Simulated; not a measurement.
# Run report: In₂Au, band-structure calculation

- system: In₂Au (3 atoms in the cell)
- method: DFT PBEsol, scalar-relativistic, plane waves, PAW, no spin polarisation

The structure derives from an entry of the Crystallography Open Database. Figures and captions count atoms from 1; the log counts them from 0 in places.

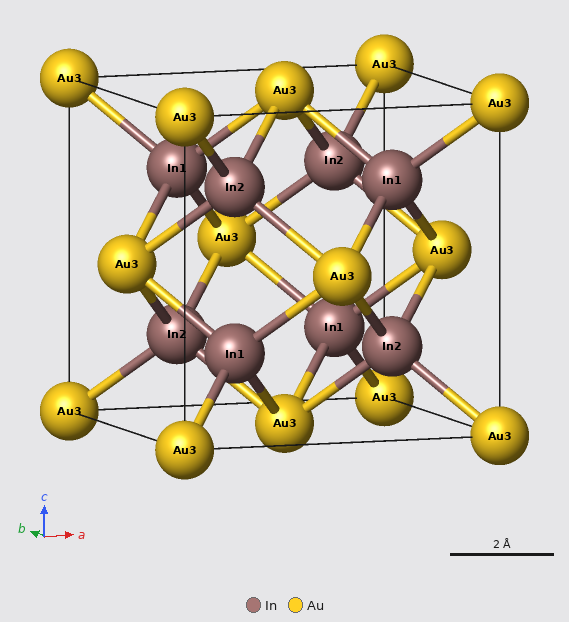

The structure as given in the input (ball-and-stick view of the cell 4 times as large as that of the calculation, set on its symmetry axes, seen slightly off an axis; atoms are numbered from 1 in the order of the input). An atom can appear more than once, as a periodic image. Near neighbours in the periodic cell (some may lie outside the picture): In has 4 Au at 2.83 Å; Au has 8 In at 2.83 Å.

Summary:

| quantity | value |
| --- | --- |
| outcome | converged |
| space group (tolerance 0.01 Å) | Fm-3m (225) |
| electrons treated | 45 |
| free energy | −24058.6647 eV |
| Fermi energy | 12.536 eV |
| gap on the k-point mesh | none (metallic) |
| pressure | −0.05 GPa |
| largest force (length of the vector) | under 0.001 eV/Å |
| hardware | 1 thread of Arm Neoverse V1, 112 GiB of memory available, shared host |
| wall time | 50 s |
| peak memory | 0.49 GiB |

Spin–orbit coupling is left out, which matters for Au.

Input file:
```yaml
crystal:
  lattice:
    - [0.0, 3.2699911593, 3.2699911593]
    - [3.2699911593, 0.0, 3.2699911593]
    - [3.2699911593, 3.2699911593, 0.0]
  atoms:
    - { symbol: In, position: [0.25, 0.25, 0.25] }
    - { symbol: In, position: [0.75, 0.75, 0.75] }
    - { symbol: Au, position: [0.0, 0.0, 0.0] }
basis:
  ecutwfc: 420
kpoints:
  mp_grid: { grid: [12, 12, 12] }
  band_path:
    path:
      - [[0.0, 0.0, 0.0], [0.5, 0.0, 0.5], [0.625, 0.25, 0.625]]
      - [[0.375, 0.375, 0.75], [0.0, 0.0, 0.0], [0.5, 0.5, 0.5], [0.5, 0.25, 0.75], [0.5, 0.0, 0.5]]
    npoints: 14
hamiltonian:
  xc: pbesol
scf:
  occupations: { method: gaussian, width: 0.1 }
  n_extra_bands: 7
output:
  forces: true
  stress: true
  eigenvalues: true
  populations: true
  dos: { projected: true, de: 0.02, nscf_kmesh: { grid: [18, 18, 18] } }
  bader: true
  write_density: true
  write_potential: true
  elf: true
  volumetric_format: npy
```

Command:
```bash
dft run input.yaml --threads 1 --pin off --max-ram 2560MiB --backend cpu --events-out ev --progress --plain --runs-dir out
```

What the program printed:
```
scf.n_extra_bands = 7 over 23 filled bands (N_el = 45.0): the run solves 30 bands
Engine: dft, aarch64-unknown-linux-gnu
Pseudopotentials: kind: paw
Pseudopotential: In, paw, valence charge 13, recommended cutoff 420 eV (normal), In.paw
Pseudopotential: Au, paw, valence charge 19, recommended cutoff 420 eV (normal), Au.paw
Functional definition: PBEsol
  exchange = pbesol_x
  correlation = pbesol_c
Crystal: 3 atoms, lattice volume = 69.931 Å³
Basis set: ecut = 420 eV, 1363 PW (Γ), exchange–correlation on 64×64×64 points (8 copies of the dense FFT grid, shifted against one another)
Bands: 30, of which v1, the nominal top of the filled ones, is band 23 counted from 1 (22 counted from 0)
Symmetry: 48 space group operations
Space group: Fm-3m (ITA 225), of the structure as read, at distance tolerance 4.1e-5 Å
k-points: 72 of 1728
Non-local potential: In, projectors of the file, l = 0: 2, l = 1: 2, l = 2: 2, l = 3: 2
Non-local potential: Au, projectors of the file, l = 0: 3, l = 1: 2, l = 2: 2, l = 3: 1
PAW form: soft (Blöchl's): semilocal exchange-correlation on the pseudo side does not see the compensation charge
PAW frozen core: In, regenerated for the run's functional, and the local potential with it (the file was generated under x = pbe(κ = 0.804, μ = 0.2195149727645171), c = pbe(β = 0.06672455060314922))
PAW frozen core: Au, regenerated for the run's functional, and the local potential with it (the file was generated under x = pbe(κ = 0.804, μ = 0.2195149727645171), c = pbe(β = 0.06672455060314922))
PAW one-centre angular grid: In, 590 points (default); XC on 64 Gauss nodes
PAW one-centre angular grid: Au, 590 points (default); XC on 64 Gauss nodes
Initial density: superposition of atomic densities (neutral atoms: chi_scale 0, normalization atom), corrected by the library's trained network
Initial wavefunctions: pseudopotential atomic-orbital guess
Functional: x = pbesol(κ = 0.804, μ = 0.12345679012345678), c = pbesol(β = 0.046)
SCF iter   1: F=—  HF=-24058.666700 eV  |F-HF|=—  |Δ(HF+E_count)|=         —  Δρ=4.02e-3  dr2=1.02e-2  ethr=1.77e-3  ⟨swp⟩=6.8  Hψ=9277  notcnv=0  defer=18
preconditioner: auto → LDOS  [metal: Δε(μ)=0.049 eV  Ē_g=15.471 eV  σ=0.100 eV  W_gap=0.27  n_scr=14 (ndim 8)  ℏωp=27.0 eV  f_vac=0.047  D(μ)=1.30/eV (n_scr^D=8)  β→1.0]
SCF iter   2: F=—  HF=-24058.667159 eV  |F-HF|=—  |Δ(HF+E_count)|=   4.60e-4  Δρ=3.23e-3  dr2=6.19e-3  ethr=2.26e-5  ⟨swp⟩=2.0  Hψ=4090  notcnv=0  defer=35
SCF iter   3: F=—  HF=-24058.664709 eV  |F-HF|=—  |Δ(HF+E_count)|=   2.45e-3  Δρ=3.63e-4  dr2=1.02e-4  ethr=1.37e-5  ⟨swp⟩=2.0  Hψ=3306  notcnv=0  defer=35
SCF iter   4: F=—  HF=-24058.664706 eV  |F-HF|=—  |Δ(HF+E_count)|=   3.70e-6  Δρ=8.47e-5  dr2=4.92e-6  ethr=2.28e-7  ⟨swp⟩=2.0  Hψ=2585  notcnv=0  defer=35
SCF iter   5: F=—  HF=-24058.664708 eV  |F-HF|=—  |Δ(HF+E_count)|=   1.99e-6  Δρ=2.64e-5  dr2=3.82e-7  ethr=1.09e-8  ⟨swp⟩=2.0  Hψ=3515  notcnv=0  defer=35
SCF iter   6: F=-24058.664708 eV  HF=-24058.664708 eV  |F-HF|=5.64e-10  |Δ(HF+E_count)|=   3.02e-8  Δρ=4.09e-6  dr2=8.27e-9  ethr=2.22e-10  ⟨swp⟩=12.3  Hψ=16485  notcnv=0
SCF 1 converged in 6 iterations: F = -24058.664708 eV  dr2 = 8.27e-9
  greatest PAW one-centre occupation: 1.001 electrons in one spin orbital (limit 2), on the Au atom at site 2 (counted from 0), in its partial waves of l = 0
```

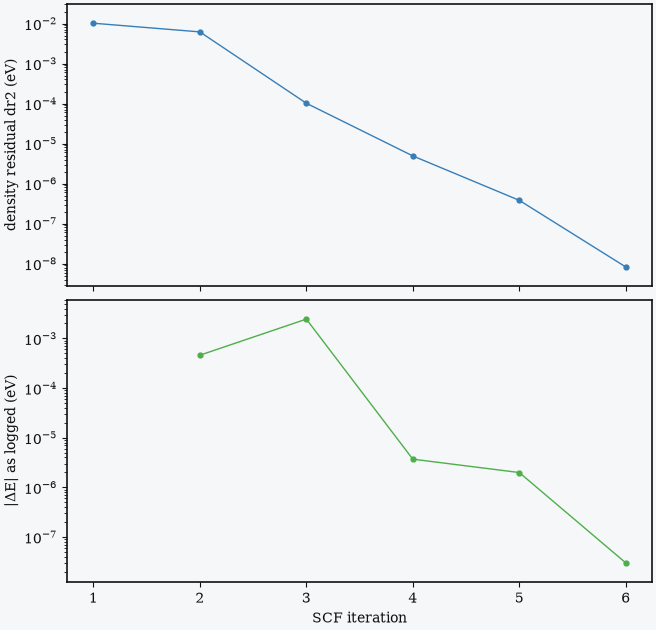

Convergence of the self-consistent field: density residual dr2 and size of the energy change against the SCF iteration. The residual falls at every step.

```
NSCF: frozen V_eff on 86 k-points
NSCF: frozen V_eff on 195 k-points
SCF converged after 6 iterations
Free energy (F): -24058.664708 eV
Harris-Foulkes:  -24058.664708 eV  (|F-HF|=5.64e-10)
Internal energy: -24058.658097 eV  (E = F + TS)
E sigma→0 (E₀):  -24058.661402 eV
Entropy (-TS):   -0.006610 eV (-2.203 meV/atom)
Fermi energy:    12.536460 eV
--- Per-component energies (eV) ---
  E_band       = -367.146738
  E_kinetic    = 1091.078122
  E_local      = -4711.132571  (includes V_loc(G=0)·N_el)
  E_nonlocal   = 810.923596
  E_hartree    = 1942.356183
  E_xc         = -655.107507
  E_vxc        = -476.430416  (∫ρ·V_xc dr)
  E_paw        = -17731.651805  (= ΣΔE_a)
  E_vpaw       = -966.302222  (= ΣTr[D̂ρ^β])
  E_aug_tail   = 0.001431  (compensation charges beyond the density's cutoff)
  E_ewald      = -4805.906829
  E_core_change = 0.781284  (= ΣΔE_core)
  E_smearing   = -0.006610  (= −TS)
  E_closure    = 0.000000  (closes the sum)
  Σ components = -24058.664708   (vs F -24058.664708, Δ=0.00e0)
--- Forces (eV/Å), atoms counted from 1 ---
  atom   1  In    -0.00000000     0.00000000    -0.00000000
  atom   2  In    -0.00000000    -0.00000000     0.00000000
  atom   3  Au    -0.00000000     0.00000000     0.00000000
  max |Σ_I F_I| component: 1.11e-16 eV/Å
--- Stress (GPa, compression-positive) ---
       -0.049115      -0.000000      -0.000000
        0.000000      -0.049115       0.000000
       -0.000000       0.000000      -0.049115
  P = ⅓ Tr σ = -0.0491 GPa (-0.491 kbar)
--- Band table (eV; the first three rows and the last of 72) ---
  k-point 0: bands = ["-93.9222", "-45.2931", "-45.2931", "-45.2931", "-2.3032", "-2.3032", "-2.1558", "-2.1558", "-2.1558", "-1.8881", "-1.8881", "-1.8881", "-1.6943", "-1.6943", "2.5933", "6.9405", "6.9405", "6.9405", "7.7883", "7.7883", "12.7062", "15.5552", "15.5552", "15.5552", "16.2082", "16.2082", "16.2082", "16.5756", "18.0405", "18.0405"]
  k-point 1: bands = ["-93.9222", "-45.2931", "-45.2931", "-45.2931", "-2.2931", "-2.2931", "-2.1561", "-2.1511", "-2.1511", "-1.8922", "-1.8922", "-1.8897", "-1.7054", "-1.7054", "2.6757", "6.8822", "6.9635", "6.9635", "7.7792", "7.7792", "12.5819", "14.4807", "15.1694", "15.1694", "16.2099", "16.5178", "16.5178", "17.5277", "18.0705", "18.0705"]
  k-point 2: bands = ["-93.9222", "-45.2931", "-45.2931", "-45.2931", "-2.2636", "-2.2636", "-2.1543", "-2.1370", "-2.1370", "-1.9044", "-1.9044", "-1.8967", "-1.7378", "-1.7378", "2.9201", "6.7301", "7.0247", "7.0247", "7.7580", "7.7580", "11.8017", "13.8003", "14.6129", "14.6129", "16.3140", "16.6867", "16.6867", "17.4636", "18.4024", "18.4024"]
  k-point 71: bands = ["-93.9222", "-45.2932", "-45.2932", "-45.2931", "-2.1636", "-2.1636", "-2.1519", "-2.0918", "-2.0052", "-2.0052", "-1.9645", "-1.9133", "-1.8554", "-1.8554", "6.1223", "6.1223", "7.0592", "7.2063", "7.6236", "8.0008", "8.6257", "8.6257", "10.4002", "16.0844", "16.0844", "17.4927", "18.2237", "21.1395", "22.7086", "23.6644"]
--- Löwdin populations: 3 sites ---
  site symbol       q [e]
     0     In     13.2307
     1     In     13.2307
     2     Au     18.3835
  spilling = 0.003447 (of n_electrons = 45.000000)
--- Bader charges: 3 sites ---
  site symbol  charge [e]  shift [e]
     0     In      0.5212     0.0002
     1     In      0.5212     0.0002
     2     Au     -1.0424     0.0004
  estimated error of the sums over rays = 7.8e-4 e
```

File bader_charges.tsv:
```
# site	symbol	x_ang	y_ang	z_ang	partial_charge_e	electrons	volume_ang3	relative_density_drop	shared_charge_e	partial_wave_shift_e
# quadrature_error_electrons = 7.8e-4
0	In	1.6350	1.6350	1.6350	0.52118	48.47882	22.05	-	0.52118	0.00021
1	In	4.9050	4.9050	4.9050	0.52118	48.47882	22.05	-	0.52118	0.00021
2	Au	0.0000	0.0000	0.0000	-1.04235	80.04235	25.84	-	-1.04235	0.00043
```

File populations.tsv:
```
# site	symbol	l	j	q
# orbitals = lowdin
# n_electrons = 45.000000
# spilling = 0.003447
0	In	0_5S	-	1.233294
0	In	1_5P	-	2.010444
0	In	2_4D	-	9.986953
1	In	0_5S	-	1.233294
1	In	1_5P	-	2.010444
1	In	2_4D	-	9.986953
2	Au	0_5S	-	1.966161
2	Au	0_6S	-	0.838490
2	Au	1_5P	-	5.987289
2	Au	2_5D	-	9.591559
```

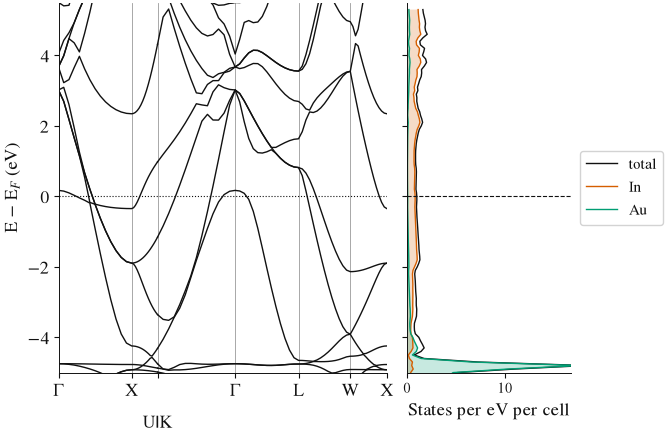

Band structure along Γ–X–U|K–Γ–L–W–X and density of states (projected on Löwdin-orthogonalised atomic shells), with energies from the Fermi level. Bands cross the Fermi level: a metal at this level of theory.

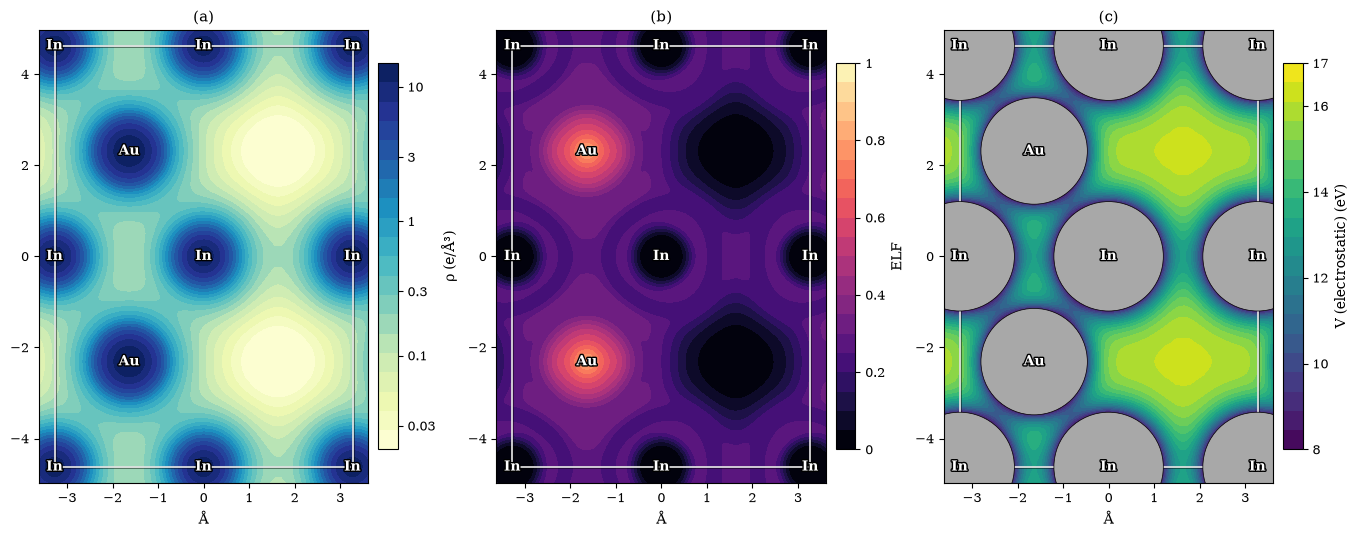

(a) valence pseudo-density; (b) electron localisation function; (c) electrostatic potential (local pseudopotential plus Hartree) felt by an electron on the (011) plane of the conventional cell. Grey discs, where drawn, cover atomic cores. In–Au (2.83 Å): ρ is about 0.31 e/Å³ halfway; the ELF is about 0.30 at the midpoint; no localised pair between them. Away from the nuclei the density in this plane falls to 0.01 e/Å³ at its lowest. The strong features right at Au lie inside the PAW spheres (semicore, d or f shells) and say nothing about bonding. Outside the cores the potential energy rises away from the atoms and is highest about 2.8 Å from the nearest atoms; outside the discs it spans about 8 eV, and its zero is arbitrary. In a PAW calculation such maps are meaningful between the atoms, not at the nuclei.

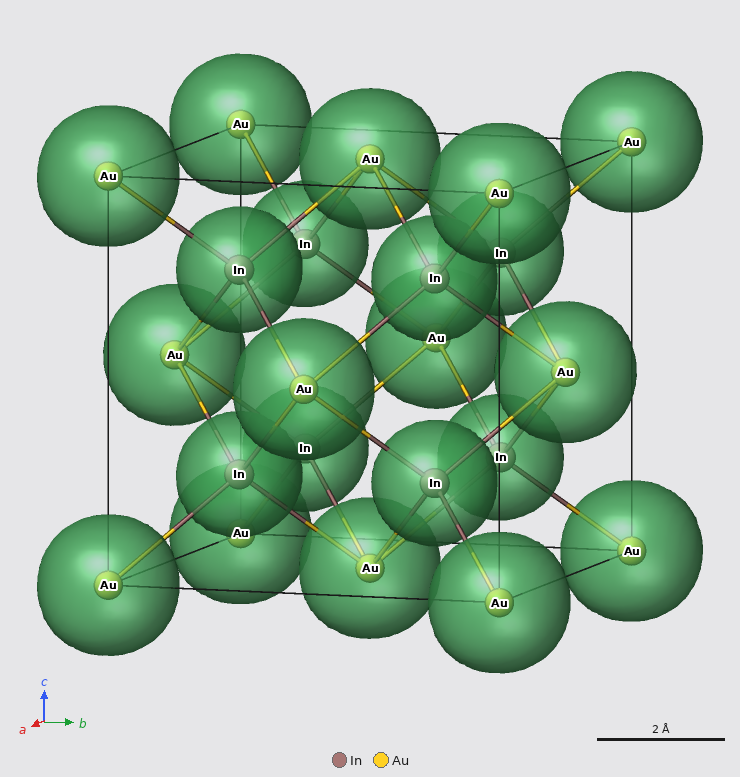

Isosurface of the valence electron density at 0.5 e/Å³ (green), seen slightly off an axis. Sticks mark near contacts. The outline is the cell set on symmetry axes. At this value the density breaks into separate islands; it holds about 80 % of the electrons treated as valence (semicore included). It is pinched off along the In–Au (2.83 Å) contacts. On the grid the lowest density along these lines, outside the cores, is 0.3 e/Å³ (In–Au, 2.83 Å).
